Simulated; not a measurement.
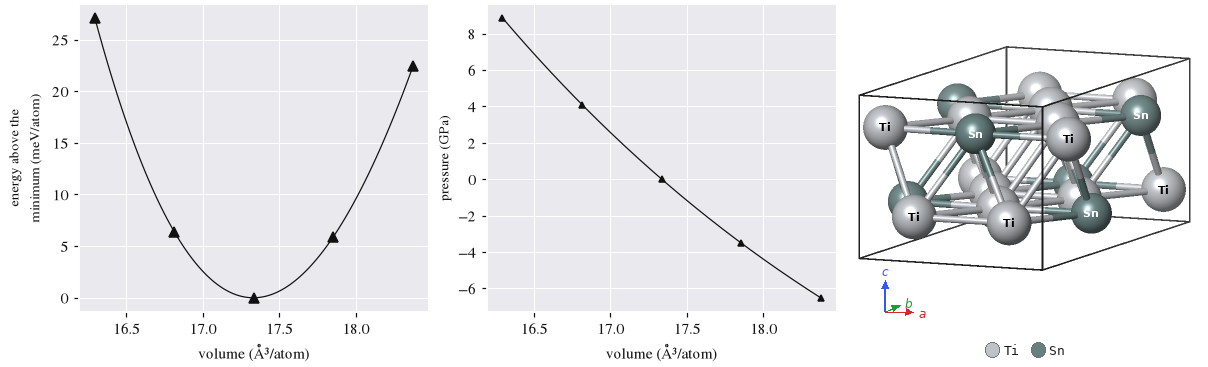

Method: third-order Birch-Murnaghan fit to density functional energies at scaled volumes of the given relaxed cell, shape and atoms relaxed at each volume (as far as symmetry leaves them free); energies count from the fitted minimum; plane waves with PAW datasets, Γ-centred k mesh. Level: PBEsol, no spin polarisation.

- wave cutoff: 420 eV
- k mesh: 8×8×8
- occupations: Gaussian
- smearing width: 0.1 eV

Structure:
```
CELL_PARAMETERS angstrom
2.84586 -5.19322 0.00000
2.84586 5.19322 0.00000
0.00000 0.00000 4.69134
ATOMIC_POSITIONS crystal
Ti 0.17744 0.82256 0.75000
Ti 0.82256 0.17744 0.25000
Ti 0.16786 0.31462 0.75000
Ti 0.31462 0.16786 0.25000
Ti 0.83214 0.68538 0.25000
Ti 0.68538 0.83214 0.75000
Sn 0.66741 0.33259 0.75000
Sn 0.33259 0.66741 0.25000
```

Caption: Energy above the minimum and pressure against volume for Ti₃Sn, space group Cmcm (No. 63). The conventional cell is drawn beside the plot.

A third-order Birch–Murnaghan fit gives V0 = 17.33 Å³/atom, B0 = 126 GPa and B′ = 4.1. The energy above the minimum is 27.1 meV/atom at volume 16.294 Å³/atom and 22.4 meV/atom at 18.374 Å³/atom; the lowest computed point is at volume 17.334 Å³/atom (0.0 meV/atom). The pressure falls from 8.86 GPa at volume 16.294 Å³/atom to −6.51 GPa at 18.374 Å³/atom, and changes sign near 17.34 Å³/atom. The solid is metallic at every point.

Wall times with 8 atoms in the input, where recorded: PBEsol fixed-volume relaxation (4 runs), 2.2 to 2.8 min each; PBEsol cell relaxation, 3.8 min. They ran on 2 threads of Intel Xeon Platinum 8259CL (Skylake/Cascade Lake). Launch command: `dft run input.yaml --threads 2 --pin off --max-ram 5120MiB --backend cpu --events-out ev --progress --plain --runs-dir out`. Each time covers all that its run computed. The hosts were shared, and the program was a development build.
